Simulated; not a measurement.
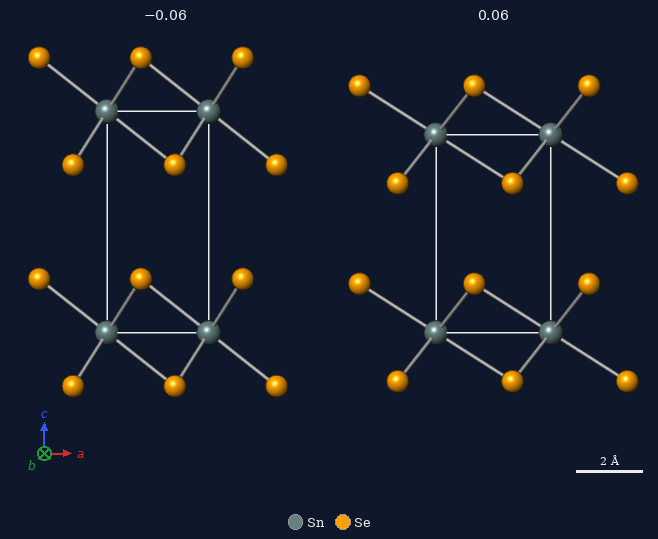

Solid SnSe₂ (set up in P-3m1), under biaxial strain in the a–b plane (c and atoms relaxed), with energies (extrapolated to zero smearing) counted from the relaxed crystal, which is the row at zero. The picture shows the first and the last member. The picture is a ball-and-stick view of the cell of the calculation, seen along the b axis.

Computed with an electronic-structure code: DFT r2SCAN, scalar-relativistic, plane waves, PAW. (plane-wave cutoff 500 eV; k-point mesh 12 × 12 × 4; occupations gaussian; smearing width 0.02 eV; no spin polarisation; force threshold 0.008 eV/Å)

```json
{"strain": "−0.06", "energy (meV/atom)": "92.99", "a (Å)": "3.610", "c (Å)": "6.795", "band gap (eV)": "0.57"}
{"strain": "−0.04", "energy (meV/atom)": "38.98", "a (Å)": "3.687", "c (Å)": "6.722", "band gap (eV)": "0.74"}
{"strain": "−0.02", "energy (meV/atom)": "9.18", "a (Å)": "3.764", "c (Å)": "6.634", "band gap (eV)": "0.88"}
{"strain": "0.0", "energy (meV/atom)": "0.00", "a (Å)": "3.841", "c (Å)": "6.525", "band gap (eV)": "0.99"}
{"strain": "0.02", "energy (meV/atom)": "?", "a (Å)": "?", "c (Å)": "?", "band gap (eV)": "?"}
{"strain": "0.04", "energy (meV/atom)": "30.94", "a (Å)": "3.994", "c (Å)": "6.257", "band gap (eV)": "0.71"}
{"strain": "0.06", "energy (meV/atom)": "65.40", "a (Å)": "4.071", "c (Å)": "6.080", "band gap (eV)": "0.19"}
```

> Fill in the missing row.

A parabola through three neighbouring rows (0.0, 0.04, 0.06) gives, with Lagrange weights, (0.3333)(0.00) + (1.0000)(30.94) + (−0.3333)(65.40) = 9.14 meV/atom. The calculation gives 8.23 meV/atom (a = 3.917 Å, c = 6.405 Å). The estimate is 0.91 meV/atom too high. For the gap a parabola through the rows 0.0, 0.04, 0.06 gives 0.98 eV, and the calculation 0.98 eV (semilocal gaps, lower than measured ones as a rule). From the first member to the last: Se–Sn 2.656 → 2.787 Å.

The whole series:

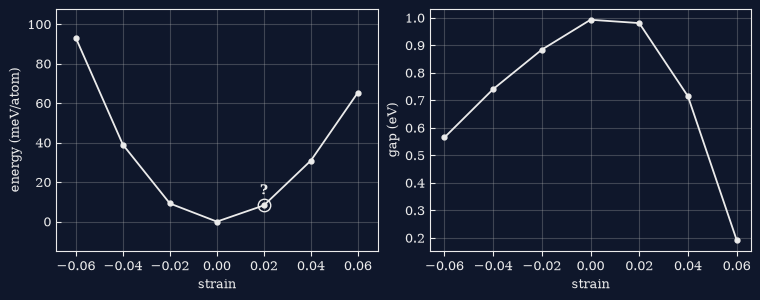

Whether another phase lies lower wasn't checked.

Limits of the set-up: without a dispersion correction the spacing of layers or molecules that only dispersion holds together is unreliable.

Wall time of the runs with 3 atoms in the input, where recorded: r2SCAN single point, 32 s on one thread of Intel Xeon at 2.5 GHz (Skylake/Cascade Lake); r2SCAN cell relaxation (6 runs), 95 s to 2.8 min each on one thread of Arm Neoverse V2. Launch command: `dft run input.yaml --threads 1 --pin off --max-ram 2560MiB --backend cpu --events-out ev --progress --plain --runs-dir out`. This isn't a like-for-like benchmark. The hosts were shared with other jobs. The program was a development build.
